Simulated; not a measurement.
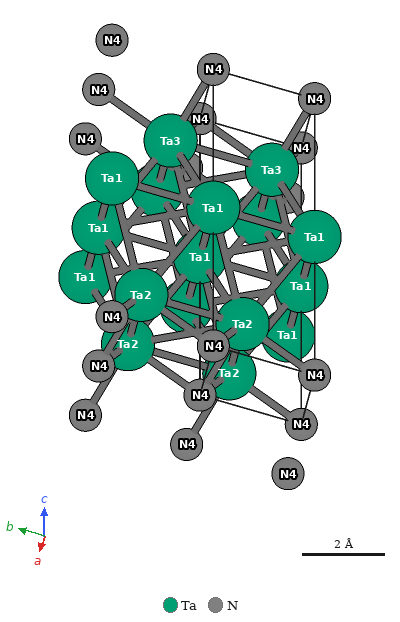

*The structure (ball-and-stick view of the cell of the calculation, repeated 2 × 2 × 1, seen at an oblique angle; atoms are numbered from 1 in the order of the input). An atom can appear more than once, as a periodic image.*

Near neighbours in the periodic cell (some may lie outside the picture): Ta has 12 Ta at 2.98 to 3.06 Å; Ta has 3 N at 2.18 Å and 12 Ta at 2.98 to 3.11 Å; N has 6 Ta at 2.18 Å.

# Ta$_{3}$N: single-point calculation

Ta$_{3}$N (P-3m1, 4 atoms in the cell), computed with DFT PBE, scalar-relativistic, plane waves, PAW, no spin polarisation.

The structure derives from a Materials Project entry. It belongs to a series of runs on one base structure; here: ratio of the length along z to the lengths across it x 0.96, volume and fractional coordinates fixed. Figures and captions count atoms from 1; the log counts them from 0 in places.

Log:
```
Engine: dft, x86_64-unknown-linux-gnu
Pseudopotentials: kind: paw
Pseudopotential: Ta, paw, valence charge 13, recommended cutoff 420 eV (normal), Ta.paw
Pseudopotential: N, paw, valence charge 5, recommended cutoff 420 eV (normal), N.paw
Functional definition: PBE
  parameter kappa = 0.804
  parameter beta = 0.06672455060314922
  exchange = pbe_x(kappa = kappa, mu = beta*pi^2/3)
  correlation = pbe_c(beta = beta)
Crystal: 4 atoms, lattice volume = 59.764 Å³
Basis set: ecut = 420 eV, 1165 PW (Γ), exchange–correlation on 48×48×100 points (8 copies of the dense FFT grid, shifted against one another)
Bands: 27, of which v1, the nominal top of the filled ones, is band 22 counted from 1 (21 counted from 0)
Symmetry: 12 space group operations
Space group: P-3m1 (ITA 164), of the structure as read, at distance tolerance 3.9e-5 Å
k-points: 449 of 4608
Non-local potential: Ta, projectors of the file, l = 0: 3, l = 1: 2, l = 2: 2, l = 3: 1
Non-local potential: N, projectors of the file, l = 0: 2, l = 1: 2, l = 2: 1
PAW form: soft (Blöchl's): semilocal exchange-correlation on the pseudo side does not see the compensation charge
PAW one-centre angular grid: Ta, 590 points (default); XC on 64 Gauss nodes
PAW one-centre angular grid: N, 110 points (default); XC on 64 Gauss nodes
Initial density: superposition of atomic densities (neutral atoms: chi_scale 0, normalization atom), corrected by the library's trained network
Initial wavefunctions: pseudopotential atomic-orbital guess
Functional: x = pbe(κ = 0.804, μ = 0.2195149727645171), c = pbe(β = 0.06672455060314922)
SCF iter   1: F=—  HF=-30182.587677 eV  |F-HF|=—  |Δ(HF+E_count)|=         —  Δρ=8.89e-3  dr2=1.33e-1  ethr=1.77e-3  ⟨swp⟩=4.9  Hψ=49891  notcnv=0
preconditioner: auto → Kerker (q_TF=auto, 2.593 Å⁻¹)  [metal: Δε(μ)=0.008 eV  Ē_g=6.906 eV  σ=0.150 eV  W_gap=0.03  n_scr=24 (ndim 8)  ℏωp=21.5 eV  f_vac=0.000  D(μ)=2.69/eV (n_scr^D=24)]
SCF iter   2: F=—  HF=-30182.576239 eV  |F-HF|=—  |Δ(HF+E_count)|=   1.14e-2  Δρ=4.33e-3  dr2=1.17e-2  ethr=3.01e-4  ⟨swp⟩=1.0  Hψ=15716  notcnv=0
SCF iter   3: F=—  HF=-30182.574826 eV  |F-HF|=—  |Δ(HF+E_count)|=   1.41e-3  Δρ=1.92e-3  dr2=2.41e-3  ethr=2.66e-5  ⟨swp⟩=1.0  Hψ=12098  notcnv=0
SCF iter   4: F=—  HF=-30182.574321 eV  |F-HF|=—  |Δ(HF+E_count)|=   5.05e-4  Δρ=4.38e-4  dr2=1.04e-4  ethr=5.47e-6  ⟨swp⟩=2.0  Hψ=15334  notcnv=0
SCF iter   5: F=—  HF=-30182.574299 eV  |F-HF|=—  |Δ(HF+E_count)|=   2.19e-5  Δρ=1.61e-4  dr2=1.48e-5  ethr=2.37e-7  ⟨swp⟩=2.0  Hψ=16416  notcnv=0
SCF iter   6: F=—  HF=-30182.574277 eV  |F-HF|=—  |Δ(HF+E_count)|=   2.22e-5  Δρ=3.68e-5  dr2=2.01e-6  ethr=3.37e-8  ⟨swp⟩=2.0  Hψ=16201  notcnv=0
SCF iter   7: F=-30182.574277 eV  HF=-30182.574277 eV  |F-HF|=9.49e-9  |Δ(HF+E_count)|=   1.67e-7  Δρ=5.22e-6  dr2=2.08e-8  ethr=2.27e-10  ⟨swp⟩=8.0  Hψ=78656  notcnv=0
SCF 1 converged in 7 iterations: F = -30182.574277 eV  dr2 = 2.08e-8
  greatest PAW one-centre occupation: 0.999 electrons in one spin orbital (limit 2), on the Ta atom at site 2 (counted from 0), in its partial waves of l = 0
SCF converged after 7 iterations
Free energy (F): -30182.574277 eV
Harris-Foulkes:  -30182.574277 eV  (|F-HF|=9.49e-9)
Internal energy: -30182.543375 eV  (E = F + TS)
E sigma→0 (E₀):  -30182.558826 eV
Entropy (-TS):   -0.030902 eV (-7.726 meV/atom)
Fermi energy:    18.937967 eV
--- Per-component energies (eV) ---
  E_band       = -298.157016
  E_kinetic    = 1229.046100
  E_local      = -1887.802198  (includes V_loc(G=0)·N_el)
  E_nonlocal   = 87.585164
  E_hartree    = 660.017402
  E_xc         = -715.990576
  E_vxc        = -689.268748  (∫ρ·V_xc dr)
  E_paw        = -25316.830103  (= ΣΔE_a)
  E_vpaw       = -357.750392  (= ΣTr[D̂ρ^β])
  E_aug_tail   = 0.000557  (compensation charges beyond the density's cutoff)
  E_ewald      = -4238.569721
  E_smearing   = -0.030902  (= −TS)
  E_closure    = 0.000000  (closes the sum)
  Σ components = -30182.574277   (vs F -30182.574277, Δ=0.00e0)
--- Forces (eV/Å), atoms counted from 1 ---
  atom   1  Ta     0.00000000     0.00000000     0.00000000
  atom   2  Ta     0.00000000     0.00000000    -0.27763617
  atom   3  Ta    -0.00000000    -0.00000000     0.27763617
  atom   4  N      0.00000000     0.00000000     0.00000000
  max |Σ_I F_I| component: 2.63e-31 eV/Å
--- Stress (GPa, compression-positive) ---
       -1.510622       0.000000       0.000000
        0.000000      -1.510622       0.000000
        0.000000       0.000000       3.425090
  P = ⅓ Tr σ = 0.1346 GPa (1.346 kbar)
--- Band table (eV; the first three rows and the last of 449) ---
  k-point 0: bands = ["-49.3621", "-49.3306", "-48.7629", "-16.2130", "-15.9097", "-15.6238", "-15.6238", "-15.5879", "-15.5879", "-15.0808", "-14.9569", "-14.9569", "1.8389", "10.4502", "12.2298", "13.2958", "13.2958", "15.5528", "17.7071", "18.3113", "18.3113", "18.9056", "19.0844", "19.0844", "20.0022", "20.8342", "20.8342"]
  k-point 1: bands = ["-49.3619", "-49.3308", "-48.7629", "-16.2325", "-15.8803", "-15.6244", "-15.6244", "-15.5873", "-15.5873", "-15.0910", "-14.9570", "-14.9570", "1.8419", "10.3945", "12.3167", "13.2947", "13.2947", "15.5383", "17.6753", "18.3441", "18.3441", "18.7886", "19.1223", "19.1223", "20.0656", "20.7042", "20.7042"]
  k-point 2: bands = ["-49.3614", "-49.3313", "-48.7628", "-16.2702", "-15.8167", "-15.6257", "-15.6257", "-15.5858", "-15.5858", "-15.1175", "-14.9571", "-14.9571", "1.8492", "10.2753", "12.5171", "13.2923", "13.2923", "15.4909", "17.6399", "18.4322", "18.4322", "18.5118", "19.2232", "19.2232", "20.1870", "20.4359", "20.4359"]
  k-point 448: bands = ["-49.2961", "-49.2961", "-48.7182", "-16.2262", "-16.1253", "-16.1253", "-16.0153", "-15.7940", "-15.7940", "-15.3356", "-15.3356", "-15.1287", "2.7168", "11.6675", "11.6675", "12.7912", "16.3510", "16.3510", "16.5185", "17.4547", "17.4547", "17.4784", "19.3000", "19.3000", "21.9705", "21.9705", "23.5970"]
```

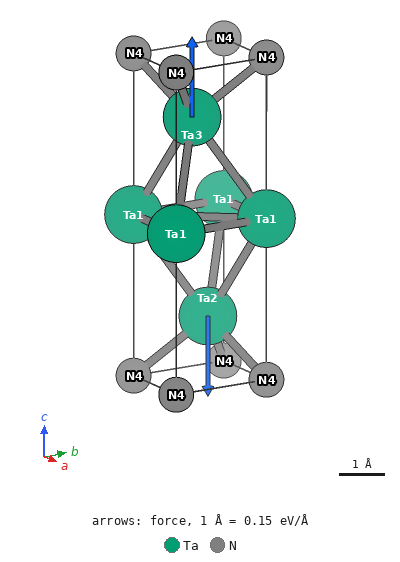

*Forces on the atoms as blue arrows (ball-and-stick view of the cell of the calculation, seen slightly off an axis; atoms are numbered from 1 in the order of the input).*

The largest act on Ta2, Ta3 (0.28 eV/Å). The geometry is not a stationary point of this energy.

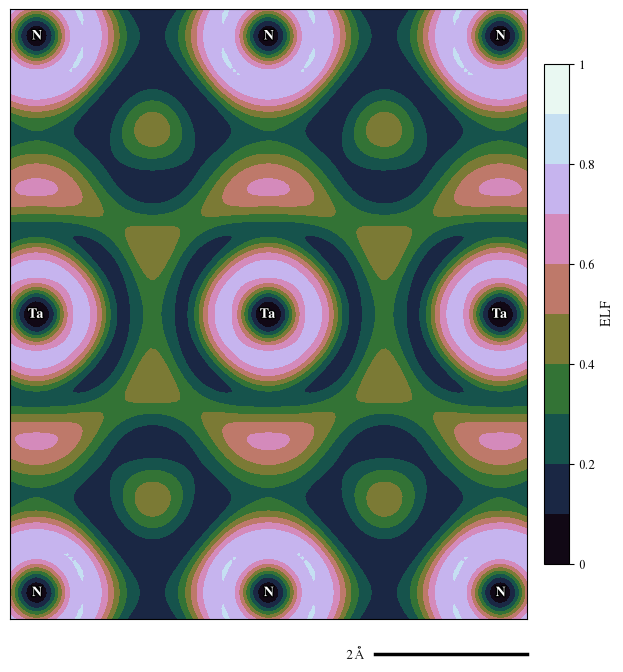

*ELF on the (100) plane of the conventional cell.*

Ta–Ta (3.06 Å): the ELF is about 0.35 at the midpoint; no localised pair between them.5. The strong features right at Ta lie inside the PAW spheres (semicore, d or f shells) and say nothing about bonding. The plotted fields are those of the smooth pseudo-waves, so they aren't physical inside the PAW spheres.

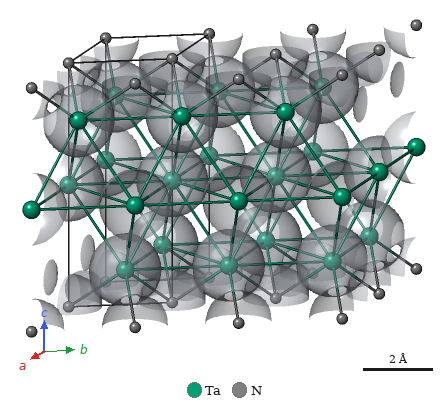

*Isosurface of the valence electron density at 0.5 e/Å³ (grey), seen slightly off an axis. Sticks mark near contacts. The outline is the cell set on symmetry axes.*

At this value the density is joined into sheets; it holds about 75 % of the electrons treated as valence (semicore included). It is pinched off along the Ta–Ta (2.98 Å), Ta–Ta (3.06 Å) and Ta–Ta (3.11 Å) contacts. On the grid the lowest density along these lines, outside the cores, is 0.57 e/Å³ (Ta–N, 2.18 Å), 0.28 e/Å³ (Ta–Ta, 2.98 Å), 0.24 e/Å³ (Ta–Ta, 3.06 Å) and 0.23 e/Å³ (Ta–Ta, 3.11 Å).

This output came from the following input.

The input:
```yaml
crystal:
  lattice:
    - [3.0631741456, 0.0, 0.0]
    - [-1.5315870728, 2.6527866263, 0.0]
    - [0.0, 0.0, 7.3546844727]
  atoms:
    - { symbol: Ta, position: [0.0, 0.0, 0.5] }
    - { symbol: Ta, position: [0.3333333333, 0.6666666667, 0.1735950547] }
    - { symbol: Ta, position: [0.6666666667, 0.3333333333, 0.8264049453] }
    - { symbol: "N", position: [0.0, 0.0, 0.0] }
basis:
  ecutwfc: 420
kpoints:
  mp_grid: { grid: [24, 24, 8] }
hamiltonian:
  xc: pbe
scf:
  occupations: { method: gaussian, width: 0.15 }
output:
  forces: true
  stress: true
  eigenvalues: true
  write_density: true
  write_potential: true
  elf: true
  volumetric_format: npy
```

Launch command:
```bash
dft run input.yaml --threads 1 --pin off --max-ram 2560MiB --backend cpu --events-out ev --progress --plain --runs-dir out
```

Summary:

```json
{"quantity": "outcome", "value": "converged"}
{"quantity": "space group (tolerance 0.01 Å)", "value": "P-3m1 (164)"}
{"quantity": "electrons treated", "value": "44"}
{"quantity": "free energy", "value": "−30182.5743 eV"}
{"quantity": "Fermi energy", "value": "18.938 eV"}
{"quantity": "gap on the k-point mesh", "value": "none (metallic)"}
{"quantity": "pressure", "value": "0.13 GPa"}
{"quantity": "largest force (length of the vector)", "value": "0.278 eV/Å"}
{"quantity": "hardware", "value": "1 thread of AMD EPYC (Zen 5), 32 GiB of memory available, shared host"}
{"quantity": "wall time", "value": "11 s"}
{"quantity": "peak memory", "value": "0.78 GiB"}
```

Notes:

Spin–orbit coupling is left out, which matters for Ta.
